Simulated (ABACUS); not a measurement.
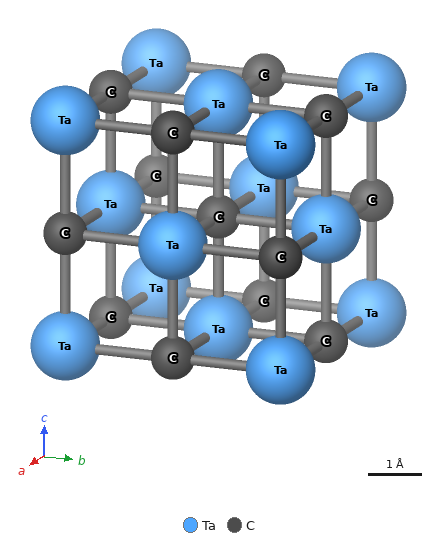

Figure 1. The input geometry (ball-and-stick view of the cell 4 times as large as that of the calculation, set on its symmetry axes, seen slightly off an axis). Near neighbours in the crystal (not all of them lie inside the picture): Ta has 6 C at 2.22 Å; C has 6 Ta at 2.22 Å.

**Geometry relaxation, with input and output: TaC (part 1 of 2)**

TaC (2 atoms in the cell), computed with Kohn-Sham DFT of a periodic cell, PBEsol, GBRV ultrasoft 1.5 PBEsol, no spin polarisation (ABACUS 3.10.1).

The structure derives from an entry of the Crystallography Open Database.

Input
```
INPUT_PARAMETERS
suffix              TaC
calculation         cell-relax
basis_type          pw
pseudo_dir          ./
latname             fcc
symmetry            1
dft_functional      pbesol
ecutwfc             40
pseudo_rcut         10
nspin               1
nbands              13
ks_solver           dav
smearing_method     fd
smearing_sigma      0.00367493
scf_thr             1e-08
scf_nmax            100
mixing_type         broyden
mixing_beta         0.7
cal_force           1
cal_stress          1
ecutrho             320
relax_nmax          60
force_thr_ev        0.01
relax_method        cg
out_stru            1
stress_thr          0.5
kpar                4
```

File STRU
```
ATOMIC_SPECIES
Ta 180.9479 ta_pbesol_v1.uspp.F.UPF
C 12.0110 c_pbesol_v1.2.uspp.F.UPF

LATTICE_CONSTANT
8.4017223501

ATOMIC_POSITIONS
Direct

Ta
0.0
1
0.0000000000 0.0000000000 0.0000000000 1 1 1

C
0.0
1
0.5000000000 0.5000000000 0.5000000000 1 1 1
```

File KPT
```
K_POINTS
0
Gamma
8 8 8 0 0 0
```

Run on 4 threads of Intel Xeon @ 2.90GHz (Ice Lake), 16 GiB of memory available, shared host.

Command:
```bash
OMP_NUM_THREADS=1 mpirun -np 4 abacus > log
```

Log
```
ABACUS v3.10.1

               Atomic-orbital Based Ab-initio Computation at UStc

 ------------------------------------------------------------------------------------

 READING GENERAL INFORMATION
                           global_out_dir = OUT.TaC/
                           global_in_card = INPUT
                               pseudo_dir = ./
                              orbital_dir =
                                    DSIZE = 4
                                    GSIZE = 1

 READING UNITCELL INFORMATION
                                    ntype = 2
                  lattice constant (Bohr) = 8.40172
              lattice constant (Angstrom) = 4.446

 READING ATOM TYPE 1
                               atom label = Ta
                      L=0, number of zeta = 1
                      L=1, number of zeta = 1
                      L=2, number of zeta = 1
             number of atom for this type = 1

 READING ATOM TYPE 2
                               atom label = C
                      L=0, number of zeta = 1
                      L=1, number of zeta = 1
                      L=2, number of zeta = 1
             number of atom for this type = 1

                        TOTAL ATOM NUMBER = 2
DIRECT COORDINATES
    atom                   x                   y                   z     mag                  vx                  vy                  vz
taud_Ta1            0.0000000000        0.0000000000        0.0000000000  0.0000        0.0000000000        0.0000000000        0.0000000000
taud_C1            0.5000000000        0.5000000000        0.5000000000  0.0000        0.0000000000        0.0000000000        0.0000000000

                          Volume (Bohr^3) = 148.267
                             Volume (A^3) = 21.9709

 Lattice vectors: (Cartesian coordinate: in unit of a_0)
                 -0.5                  +0                +0.5
                   +0                +0.5                +0.5
                 -0.5                +0.5                  +0
 Reciprocal vectors: (Cartesian coordinate: in unit of 2 pi/a_0)
                   -1                  -1                  +1
                   +1                  +1                  +1
                   -1                  +1                  -1
 The esolver type has been set to : ksdft_pw

                PAO radial cut off (Bohr) = 10

 Read in pseudopotential file is ta_pbesol_v1.uspp.F.UPF
                     pseudopotential type = US
          exchange-correlation functional = PBEsol
                 nonlocal core correction = 1
                        valence electrons = 13
                                     lmax = 3
                           number of zeta = 5
                     number of projectors = 7
                           L of projector = 0
                           L of projector = 0
                           L of projector = 1
                           L of projector = 1
                           L of projector = 2
                           L of projector = 2
                           L of projector = 3
 XC functional updated to : pbesol
          exchange-correlation functional = PBESOL
                PAO radial cut off (Bohr) = 10

 Read in pseudopotential file is c_pbesol_v1.2.uspp.F.UPF
                     pseudopotential type = US
          exchange-correlation functional = PBEsol
                 nonlocal core correction = 1
                        valence electrons = 4
                                     lmax = 1
                           number of zeta = 2
                     number of projectors = 4
                           L of projector = 0
                           L of projector = 0
                           L of projector = 1
                           L of projector = 1
 XC functional updated to : pbesol
          exchange-correlation functional = PBESOL
     initial pseudo atomic orbital number = 17

 SETUP THE ELECTRONS NUMBER
            electron number of element Ta = 13
      total electron number of element Ta = 13
             electron number of element C = 4
       total electron number of element C = 4
            AUTOSET number of electrons:  = 17
                           occupied bands = 9
                                   NBANDS = 13
                                   NLOCAL = 18

%%%%%%%%%%%%%%%%%%%%%%%%%%%%%%%%%%%%%%%%%%%%%%%%%%%%%%%%%%%%%%%%%%%%%%%%%%%%%%%%%%%%%%%%%%%%%%%%%%%%%%%%%%
 Warning: the number of valence electrons in pseudopotential > 5 for Ta: [Xe] 4f14 5d3 6s2
 Pseudopotentials with additional electrons can yield (more) accurate outcomes, but may be less efficient.
 If you're confident that your chosen pseudopotential is appropriate, you can safely ignore this warning.
%%%%%%%%%%%%%%%%%%%%%%%%%%%%%%%%%%%%%%%%%%%%%%%%%%%%%%%%%%%%%%%%%%%%%%%%%%%%%%%%%%%%%%%%%%%%%%%%%%%%%%%%%%

 SETUP THE PLANE WAVE BASIS
 energy cutoff for charge/potential (unit:Ry) = 160
            fft grid for charge/potential = [ 24, 24, 24 ]
                        fft grid division = [ 1, 1, 1 ]
        big fft grid for charge/potential = [ 36, 36, 36 ]
                                     nbxx = 46656
                                     nrxx = 13824

 SETUP PLANE WAVES FOR CHARGE/POTENTIAL
                    number of plane waves = 5029
                         number of sticks = 379

 PARALLEL PW FOR CHARGE/POTENTIAL
     PROC   COLUMNS(POT)             PW
        1            379           5029
 --------------- sum -------------------
        1            379           5029
                            number of |g| = 97
                                  max |g| = 283
                                  min |g| = 0

 energy cutoff for dense charge/potential (unit:Ry) = 320
      fft grid for dense charge/potential = [ 36, 36, 36 ]
                                     nrxx = 46656

 SETUP PLANE WAVES FOR dense CHARGE/POTENTIAL
                    number of plane waves = 14331
                         number of sticks = 769

 PARALLEL PW FOR dense CHARGE/POTENTIAL
     PROC   COLUMNS(POT)             PW
        1            769          14331
 --------------- sum -------------------
        1            769          14331
                            number of |g| = 193
                                  max |g| = 571
                                  min |g| = 0

----------- Double Check Mixing Parameters Begin ------------
mixing_type: broyden
mixing_beta: 0.7
mixing_gg0: 1
mixing_gg0_min: 0.1
mixing_ndim: 8
----------- Double Check Mixing Parameters End ------------

 LATTICE VECTORS: (CARTESIAN COORDINATE: IN UNIT OF A0)
                 -0.5                  +0                +0.5
                   +0                +0.5                +0.5
                 -0.5                +0.5                  +0
                       right hand lattice = 1
                                   NORM_A = 0.707107
                                   NORM_B = 0.707107
                                   NORM_C = 0.707107
                           ALPHA (DEGREE) = 60
                           BETA  (DEGREE) = 60
                           GAMMA (DEGREE) = 60

 The lattice vectors have been changed (STRU_SIMPLE.cif)

(for optimal symmetric configuration:)
                             BRAVAIS TYPE = 3
                     BRAVAIS LATTICE NAME = 03. Cubic F (face-centered)
                                    ibrav = 3
                                    IBRAV = 3
                                  BRAVAIS = FACE CENTERED CUBIC
                       LATTICE CONSTANT A = 1
Original cell was already a primitive cell.
                        ROTATION MATRICES = 48
              PURE POINT GROUP OPERATIONS = 48
                   SPACE GROUP OPERATIONS = 48
                              POINT GROUP = O_h
               POINT GROUP IN SPACE GROUP = O_h

 SETUP K-POINTS
                                    nspin = 1
                   Input type of k points = Monkhorst-Pack(Gamma)
                                   nkstot = 512
                       right hand lattice = 1
(for reciprocal lattice: )
                             BRAVAIS TYPE = 2
                     BRAVAIS LATTICE NAME = 02. Cubic I (body-centered)
                                    ibrav = 2
                       right hand lattice = 1
(for k-lattice: )
                             BRAVAIS TYPE = 2
                     BRAVAIS LATTICE NAME = 02. Cubic I (body-centered)
                                    ibrav = 2
                       right hand lattice = 1
                        ROTATION MATRICES = 48
                               nkstot_ibz = 29
K-POINTS REDUCTION ACCORDING TO SYMMETRY
     IBZ    DIRECT_X    DIRECT_Y    DIRECT_Z  WEIGHT  ibz2bz
       1  0.00000000  0.00000000  0.00000000  0.0020       0
       2  0.12500000  0.12500000  0.12500000  0.0156       1
       3  0.25000000  0.25000000  0.25000000  0.0156       2
       4  0.37500000  0.37500000  0.37500000  0.0156       3
       5  0.50000000  0.50000000  0.50000000  0.0078       4
       6  0.12500000  0.12500000  0.00000000  0.0117       9
       7  0.25000000  0.25000000  0.12500000  0.0469      10
       8  0.37500000  0.37500000  0.25000000  0.0469      11
       9  0.50000000  0.50000000  0.37500000  0.0469      12
      10  0.50000000  0.37500000  0.37500000  0.0469      13
      11  0.37500000  0.25000000  0.25000000  0.0469      14
      12  0.12500000  0.12500000  0.25000000  0.0234      15
      13  0.25000000  0.25000000  0.00000000  0.0117      18
      14  0.37500000  0.37500000  0.12500000  0.0469      19
      15  0.50000000  0.50000000  0.25000000  0.0469      20
      16 -0.37500000  0.37500000  0.37500000  0.0469      21
      17  0.50000000  0.25000000  0.25000000  0.0234      22
      18  0.37500000  0.37500000  0.00000000  0.0117      27
      19  0.50000000  0.50000000  0.12500000  0.0469      28
      20 -0.25000000  0.37500000  0.37500000  0.0234      29
      21  0.50000000  0.50000000  0.00000000  0.0059      36
      22  0.37500000  0.25000000  0.12500000  0.0469      83
      23  0.50000000  0.37500000  0.25000000  0.0938      84
      24  0.50000000  0.37500000 -0.37500000  0.0469      85
      25  0.50000000  0.37500000  0.12500000  0.0469      92
      26  0.50000000  0.37500000 -0.25000000  0.0938      93
      27 -0.37500000  0.37500000  0.25000000  0.0469      94
      28 -0.12500000  0.50000000  0.37500000  0.0234     101
      29  0.50000000  0.25000000 -0.25000000  0.0117     166

                               nkstot now = 29
[... K-POINTS DIRECT COORDINATES: 29 rows ...]

           k-point number in this process = 8
       minimum distributed K point number = 7
[... stars of the k points ...]

[... K-POINTS CARTESIAN COORDINATES: 8 rows ...]

[... K-POINTS DIRECT COORDINATES: 8 rows ...]

 SETUP PLANE WAVES FOR WAVE FUNCTIONS
     energy cutoff for wavefunc (unit:Ry) = 40
              fft grid for wave functions = [ 24, 24, 24 ]
                    number of plane waves = 869
                         number of sticks = 121

 PARALLEL PW FOR WAVE FUNCTIONS
     PROC   COLUMNS(POT)             PW
        1            121            869
 --------------- sum -------------------
        1            121            869

 SETUP NONLOCAL PSEUDOPOTENTIALS IN PLANE WAVE BASIS
 Ta non-local projectors:
 projector 1 L=0
 projector 2 L=0
 projector 3 L=1
 projector 4 L=1
 projector 5 L=2
 projector 6 L=2
 projector 7 L=3
 C non-local projectors:
 projector 1 L=0
 projector 2 L=0
 projector 3 L=1
 projector 4 L=1
      TOTAL NUMBER OF NONLOCAL PROJECTORS = 33

 Init Non-Local PseudoPotential table :
 Init Non-Local-Pseudopotential done.

                                     npwx = 631

 Make real space PAO into reciprocal space.
       max mesh points in Pseudopotential = 743
     dq(describe PAO in reciprocal space) = 0.01
                                    max q = 1272

 number of pseudo atomic orbitals for Ta is 5
WARNING: norm of atomic wavefunction # 3 of atomic type Ta is 0.999932, renormalized
WARNING: norm of atomic wavefunction # 4 of atomic type Ta is 0.999848, renormalized
WARNING: norm of atomic wavefunction # 5 of atomic type Ta is 0.987495, renormalized

 number of pseudo atomic orbitals for C is 2
WARNING: norm of atomic wavefunction # 2 of atomic type C is 0.99999, renormalized

 -------------------------------------------
 STEP OF RELAXATION : 1
 -------------------------------------------
                                 init_chg = atomic

 PW ALGORITHM --------------- ION=   1  ELEC=   1--------------------------------

 Density error is 0.525080288479
                          Error Threshold = 0.01
----------------------------------------------------------
     Energy           Rydberg                 eV
----------------------------------------------------------
 E_KohnSham     -153.0962122799      -2082.9808292244
 E_Harris       -154.8528013575      -2106.8804497242
 E_Fermi        1.4767694279         20.0924788519
----------------------------------------------------------

 PW ALGORITHM --------------- ION=   1  ELEC=   2--------------------------------

 Density error is 0.45332523284
                          Error Threshold = 0.00308870757929
----------------------------------------------------------
     Energy           Rydberg                 eV
----------------------------------------------------------
 E_KohnSham     -153.2394879930      -2084.9301953072
 E_Harris       -152.1461275266      -2070.0542629965
 E_Fermi        1.4599226786         19.8632670679
----------------------------------------------------------

 PW ALGORITHM --------------- ION=   1  ELEC=   3--------------------------------

 Density error is 0.00174280147109
                          Error Threshold = 0.00266661901671
----------------------------------------------------------
     Energy           Rydberg                 eV
----------------------------------------------------------
 E_KohnSham     -153.3247139931      -2086.0897545265
 E_Harris       -153.4587249191      -2087.9130667144
 E_Fermi        1.4858915396         20.2165915491
----------------------------------------------------------

 PW ALGORITHM --------------- ION=   1  ELEC=   4--------------------------------

 Density error is 0.000203126855949
                          Error Threshold = 1.02517733594e-05
----------------------------------------------------------
     Energy           Rydberg                 eV
----------------------------------------------------------
 E_KohnSham     -153.3251370393      -2086.0955103656
 E_Harris       -153.2664135037      -2085.2965356749
 E_Fermi        1.4824211845         20.1693749446
----------------------------------------------------------

 PW ALGORITHM --------------- ION=   1  ELEC=   5--------------------------------

 Density error is 8.424768398e-06
                          Error Threshold = 1.19486385852e-06
----------------------------------------------------------
     Energy           Rydberg                 eV
----------------------------------------------------------
 E_KohnSham     -153.3251550796      -2086.0957558160
 E_Harris       -153.3145239816      -2085.9511123080
 E_Fermi        1.4831929953         20.1798759692
----------------------------------------------------------

 PW ALGORITHM --------------- ION=   1  ELEC=   6--------------------------------

 Density error is 1.72812718912e-06
                          Error Threshold = 4.95574611647e-08
```

Timing: the PBEsol cell relaxation behind this (2 atoms in its input) took 43 s on 4 MPI ranks of Intel Xeon Platinum 8375C (Ice Lake). The machine was shared with other jobs.
